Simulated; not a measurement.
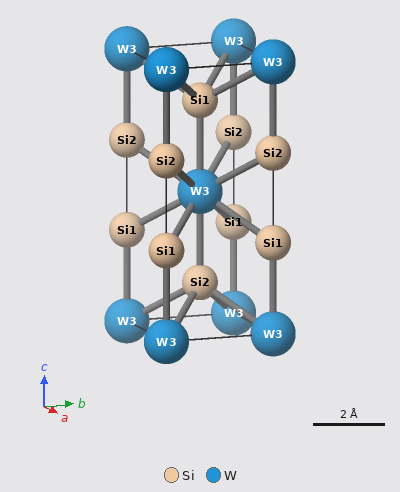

**Figure 1.** The structure as given in the input (ball-and-stick view of the cell 2 times as large as that of the calculation, set on its symmetry axes, seen slightly off an axis; atoms are numbered from 1 in the order of the input).

# What a change does: single-point calculation on WSi2

System: WSi2 (3 atoms in the cell).
Method of run 1: DFT PBE, scalar-relativistic, plane waves, PAW, no spin polarisation.

The structure derives from an entry of the Crystallography Open Database. Text and figures count atoms from 1; the logs count them from 0 in places.

### Input file, run 1
```yaml
crystal:
  lattice:
    - [3.2289953256, 0.0, 0.0]
    - [-1.6144976628, 4.2518642008, 0.0]
    - [0.0, 1.2260987558, 2.9871546083]
  atoms:
    - { symbol: Si, position: [0.6654255994, 0.3308511988, 0.3345744006] }
    - { symbol: Si, position: [0.3345744006, 0.6691488012, 0.6654255994] }
    - { symbol: W, position: [0.0, 0.0, 0.0] }
basis:
  ecutwfc: 420
kpoints:
  mp_grid: { grid: [11, 8, 12] }
hamiltonian:
  xc: pbe
scf:
  occupations: { method: gaussian, width: 0.1 }
output:
  forces: true
  stress: true
  eigenvalues: true
```

Launched with:
```bash
dft run input.yaml --threads 2 --pin off --max-ram 5632MiB --backend cpu --events-out ev --progress --plain --runs-dir out
```

Hardware: 2 threads of Intel Xeon (Granite Rapids), 128 GiB of memory available, shared host.

### Output, shortened to warnings, some set-up lines, iterations and results (run 1)
```
Warning: crystal.symmetry: narrowed to the stabiliser of the k-point mesh — unitary ops 16 → 2; excluded 14 operations that carry a point of the 11×8×12 mesh (shift [0, 0, 0]) off the mesh (the run samples exactly the mesh kpoints.mp_grid names, as under crystal.symmetry.detect: false, and its converged state has the mesh's symmetry, not the crystal's; ε∞, the Born charges and the force constants …
Basis set: ecut = 420 eV, 793 PW (Γ), exchange–correlation on 48×64×48 points (8 copies of the dense FFT grid, shifted against one another)
Symmetry: 2 space group operations
k-points: 530 of 1056
Initial density: superposition of atomic densities (neutral atoms: chi_scale 0, normalization atom), corrected by the library's trained network
[...]
SCF iter   1: F=—  HF=-11657.460597 eV  |F-HF|=—  |Δ(HF+E_count)|=         —  Δρ=3.46e-3  dr2=2.04e-3  ethr=1.77e-3  ⟨swp⟩=5.0  Hψ=45964  notcnv=0
SCF iter   2: F=—  HF=-11657.460948 eV  |F-HF|=—  |Δ(HF+E_count)|=   3.51e-4  Δρ=1.98e-3  dr2=7.92e-4  ethr=9.27e-6  ⟨swp⟩=1.0  Hψ=12211  notcnv=0
SCF iter   3: F=—  HF=-11657.461068 eV  |F-HF|=—  |Δ(HF+E_count)|=   1.20e-4  Δρ=1.96e-4  dr2=2.00e-5  ethr=3.60e-6  ⟨swp⟩=2.5  Hψ=11460  notcnv=0
SCF iter   4: F=—  HF=-11657.461059 eV  |F-HF|=—  |Δ(HF+E_count)|=   9.12e-6  Δρ=8.27e-5  dr2=1.96e-6  ethr=9.08e-8  ⟨swp⟩=2.5  Hψ=11204  notcnv=0
SCF iter   5: F=—  HF=-11657.461059 eV  |F-HF|=—  |Δ(HF+E_count)|=   1.99e-8  Δρ=1.36e-5  dr2=1.01e-7  ethr=8.90e-9  ⟨swp⟩=2.1  Hψ=11128  notcnv=0
SCF iter   6: F=-11657.461059 eV  HF=-11657.461059 eV  |F-HF|=1.14e-9  |Δ(HF+E_count)|=   9.22e-9  Δρ=2.63e-6  dr2=3.00e-9  ethr=4.55e-10  ⟨swp⟩=4.1  Hψ=25957  notcnv=0
SCF 1 converged in 6 iterations: F = -11657.461059 eV  dr2 = 3.00e-9
SCF converged after 6 iterations
Free energy (F): -11657.461059 eV
Harris-Foulkes:  -11657.461059 eV  (|F-HF|=1.14e-9)
Internal energy: -11657.459459 eV  (E = F + TS)
E sigma→0 (E₀):  -11657.460259 eV
Entropy (-TS):   -0.001600 eV (-0.533 meV/atom)
Fermi energy:    16.495183 eV
--- Per-component energies (eV) ---
  E_band       = -85.609451
  E_kinetic    = 540.148414
  E_local      = -955.894785  (includes V_loc(G=0)·N_el)
  E_nonlocal   = 50.495710
  E_hartree    = 374.104329
  E_xc         = -381.519106
  E_vxc        = -338.055887  (∫ρ·V_xc dr)
  E_paw        = -9588.250380  (= ΣΔE_a)
  E_vpaw       = -130.512804  (= ΣTr[D̂ρ^β])
  E_aug_tail   = -0.000070  (compensation charges beyond the density's cutoff)
  E_ewald      = -1696.543571
  E_smearing   = -0.001600  (= −TS)
  E_closure    = -0.000000  (closes the sum)
  Σ components = -11657.461059   (vs F -11657.461059, Δ=0.00e0)
--- Forces (eV/Å), atoms counted from 1 ---
  atom   1  Si    -0.00119572     0.01689578    -0.00566254
  atom   2  Si     0.00119572    -0.01689578     0.00566254
  atom   3  W      0.00000000     0.00000000     0.00000000
  max |Σ_I F_I| component: 0.00e0 eV/Å
--- Stress (GPa, compression-positive) ---
       -0.041453      -0.007423      -0.011089
       -0.007423       0.121043      -0.045957
       -0.011089      -0.045957       0.005328
  P = ⅓ Tr σ = 0.0283 GPa (0.283 kbar)
```

The input of run 2 differs as follows (lines with − go, lines with + come):
```diff
+  max_iter: 50
+magnetization:
+  spin_polarized: true
+  initial_magnetization: 15
```

How does run 2 compare with run 1?

The energy is the same within 0.01 meV per atom. With spin allowed, the absolute moment of the cell comes to 0.00 μB. The SCF takes 12 iterations against 6. On the same kind of shared host run 2 took about 4.7 times as long. The two runs start from different initial densities, which also moves the count.

### Output, shortened to warnings, some set-up lines, iterations and results (run 2)
```
Warning: crystal.symmetry: narrowed to the stabiliser of the k-point mesh — unitary ops 16 → 2; excluded 14 operations that carry a point of the 11×8×12 mesh (shift [0, 0, 0]) off the mesh (the run samples exactly the mesh kpoints.mp_grid names, as under crystal.symmetry.detect: false, and its converged state has the mesh's symmetry, not the crystal's; ε∞, the Born charges and the force constants …
Warning: where an SCF of this run starts from atoms to list the orders of its open shells, Si (sites 0, 1, from 0) starts with 2.00 μB on its 3p shell, in the place of the 5.00 μB that the deck gives it: its open shells can hold no more by Hund's first rule. To start from spheres of the given moment, type scf.initial_density.shell_occupations: []
Warning: where an SCF of this run starts from atoms to list the orders of its open shells, W (site 2, from 0) starts with 4.00 μB on its 5d shell, in the place of the 5.00 μB that the deck gives it: its open shells can hold no more by Hund's first rule. To start from spheres of the given moment, type scf.initial_density.shell_occupations: []
WARN: the starting moments were not kept: the SCF closed with an absolute magnetisation of 8.0e-7 μB, where they sum to 15 μB in size (3 sites). That is at most 0.1 of that sum. Measured as dr2_m measures the in/out step, that magnetisation stands 6.4e-14 eV from none, at or under the dr2_threshold of 1.0e-7 eV: it is no larger than a step whose dr2_m would equal this threshold. The system may …
Basis set: ecut = 420 eV, 793 PW (Γ), exchange–correlation on 48×64×48 points (8 copies of the dense FFT grid, shifted against one another)
Symmetry: 2 space group operations
k-points: 530 of 1056
Initial density: superposition of atomic densities (chi_scale 0.1, normalization cell)
[...]
SCF iter   1: F=—  HF=-11575.300781 eV  |F-HF|=—  |Δ(HF+E_count)|=         —  Δρ=9.57e-2 (↑9.31e-2 ↓9.57e-2)  dr2=9.80e-2  dr2_m=3.31e0  M=15.000 μB ∫|m|=15.000 μB  β_m=0.30  …
SCF iter   2: F=—  HF=-11654.002425 eV  |F-HF|=—  |Δ(HF+E_count)|=         —  Δρ=1.40e-1 (↑1.40e-1 ↓1.36e-1)  dr2=4.70e-1  dr2_m=7.03e0  M=0.509 μB ∫|m|=0.582 μB  β_m=0.30  …
SCF iter   3: F=—  HF=-11655.460321 eV  |F-HF|=—  |Δ(HF+E_count)|=    1.46e0  Δρ=1.01e-1 (↑1.01e-1 ↓9.76e-2)  dr2=3.12e-1  dr2_m=3.62e0  M=0.294 μB ∫|m|=0.367 μB  β_m=0.65  …
SCF iter   4: F=—  HF=-11657.452693 eV  |F-HF|=—  |Δ(HF+E_count)|=    1.99e0  Δρ=6.14e-3 (↑4.48e-3 ↓6.14e-3)  dr2=9.30e-3  dr2_m=8.33e-3  M=-0.003 μB ∫|m|=0.018 μB  β_m=0.76  …
SCF iter   5: F=—  HF=-11657.459919 eV  |F-HF|=—  |Δ(HF+E_count)|=   7.23e-3  Δρ=1.77e-3 (↑1.55e-3 ↓1.77e-3)  dr2=3.91e-3  dr2_m=2.14e-4  M=0.002 μB ∫|m|=0.008 μB  β_m=0.88  …
SCF iter   6: F=—  HF=-11657.460685 eV  |F-HF|=—  |Δ(HF+E_count)|=   7.66e-4  Δρ=2.62e-4 (↑1.94e-4 ↓2.62e-4)  dr2=8.32e-5  dr2_m=3.10e-6  M=-0.000 μB ∫|m|=0.000 μB  β_m=0.93  …
SCF iter   7: F=—  HF=-11657.461026 eV  |F-HF|=—  |Δ(HF+E_count)|=   3.41e-4  Δρ=1.40e-4 (↑1.40e-4 ↓1.38e-4)  dr2=5.69e-5  dr2_m=9.46e-9  M=0.000 μB ∫|m|=0.000 μB  β_m=0.97  …
SCF iter   8: F=—  HF=-11657.461060 eV  |F-HF|=—  |Δ(HF+E_count)|=   3.37e-5  Δρ=8.48e-5 (↑8.48e-5 ↓7.85e-5)  dr2=2.19e-5  dr2_m=8.76e-8  M=0.000 μB ∫|m|=0.000 μB  β_m=0.98  …
SCF iter   9: F=—  HF=-11657.461059 eV  |F-HF|=—  |Δ(HF+E_count)|=   9.32e-7  Δρ=1.44e-5 (↑1.44e-5 ↓1.13e-5)  dr2=3.98e-7  dr2_m=1.25e-8  M=0.000 μB ∫|m|=0.000 μB  β_m=0.96  …
SCF iter  10: F=—  HF=-11657.461059 eV  |F-HF|=—  |Δ(HF+E_count)|=   5.41e-8  Δρ=2.89e-6 (↑2.89e-6 ↓2.48e-6)  dr2=7.89e-9  dr2_m=1.21e-9  M=-0.000 μB ∫|m|=0.000 μB  β_m=0.98  …
SCF iter  11: F=—  HF=-11657.461059 eV  |F-HF|=—  |Δ(HF+E_count)|=   2.08e-9  Δρ=4.85e-7 (↑2.64e-7 ↓4.85e-7)  dr2=3.49e-10  dr2_m=1.71e-11  M=-0.000 μB ∫|m|=0.000 μB  …
SCF iter  12: F=-11657.461059 eV  HF=-11657.461059 eV  |F-HF|=1.82e-12  |Δ(HF+E_count)|=    0.00e0  Δρ=5.15e-8 (↑4.03e-8 ↓5.15e-8)  dr2=2.30e-12  dr2_m=3.91e-13  M=-0.000 μB …
SCF 1 converged in 12 iterations: F = -11657.461059 eV  dr2 = 2.30e-12
WARN: the starting moments were not kept: the SCF closed with an absolute magnetisation of 8.0e-7 μB, where they sum to 15 μB in size (3 sites). That is at most 0.1 of that sum. Measured as dr2_m measures the in/out step, that magnetisation stands 6.4e-14 eV from none, at or under the dr2_threshold …
SCF converged after 12 iterations
Magnetization: -0.0000 μB (11.0000 up, 11.0000 down)
Absolute magnetization: 0.0000 μB (∫|ρ↑−ρ↓|, with the PAW one-centre terms)
Spin contamination: 0.0000 ħ² per cell (⟨S²⟩ above its minimum at these occupations)
Per-site moments (μB) at R_I (Å): [(1.1647760746842249e-7, 1.0736341854357376), (1.1647760750003757e-7, 1.0736341854357376), (-2.386965482172104e-7, 1.0840812116567617)]
Free energy (F): -11657.461059 eV
Harris-Foulkes:  -11657.461059 eV  (|F-HF|=1.82e-12)
Internal energy: -11657.459459 eV  (E = F + TS)
E sigma→0 (E₀):  -11657.460259 eV
Entropy (-TS):   -0.001600 eV (-0.533 meV/atom)
Fermi energy:    16.495168 eV
--- Per-component energies (eV) ---
  E_band       = -85.609753
  E_kinetic    = 540.148724
  E_local      = -955.896031  (includes V_loc(G=0)·N_el)
  E_nonlocal   = 50.495771
  E_hartree    = 374.105328
  E_xc         = -381.519138
  E_vxc        = -338.055927  (∫ρ·V_xc dr)
  E_paw        = -9588.250473  (= ΣΔE_a)
[...]
```

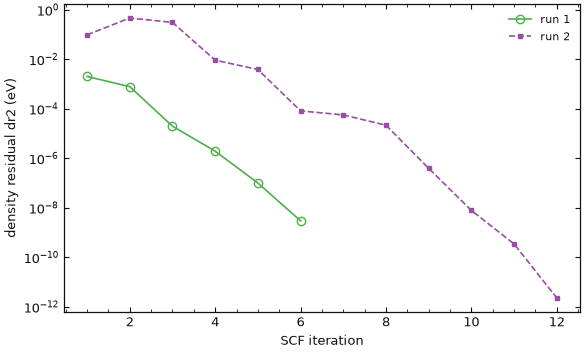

**Figure 2.** Convergence of the two runs: density residual dr2 against the SCF iteration. Run 1 takes 6 iterations in all, and run 2 takes 12.

### The two runs side by side

| quantity | run 1 | run 2 |
| --- | --- | --- |
| outcome | converged | converged |
| free energy per atom (eV) | −3885.8204 | −3885.8204 |
| energy per atom, smearing taken to zero (eV) | −3885.8201 | −3885.8201 |
| gap on the mesh (eV) | 0.00 | 0.00 |
| pressure (GPa) | 0.03 | 0.03 |
| largest force (eV/Å) | 0.018 | 0.018 |
| SCF iterations | 6 | 12 |
| irreducible k-points | 530 | 530 |
| plane waves at Γ | 793 | 793 |
| net moment of the cell (μB) | – | 0.00 |
| absolute moment of the cell (μB) | – | 0.00 |
| wall time (shared host) | 3.7 s | 17 s |

For run 1: Warnings: the k-point mesh lowers the symmetry that the run can use. Spin–orbit coupling is left out, which matters for W. For run 2: A setting was made wrong on purpose: a spin that needn't suit the system (`magnetization`). It hardly changed the energy here: the run converged to that of the sound run within 1 meV per atom. Warnings: starting moments were lost or changed; the k-point mesh lowers the symmetry that the run can use.
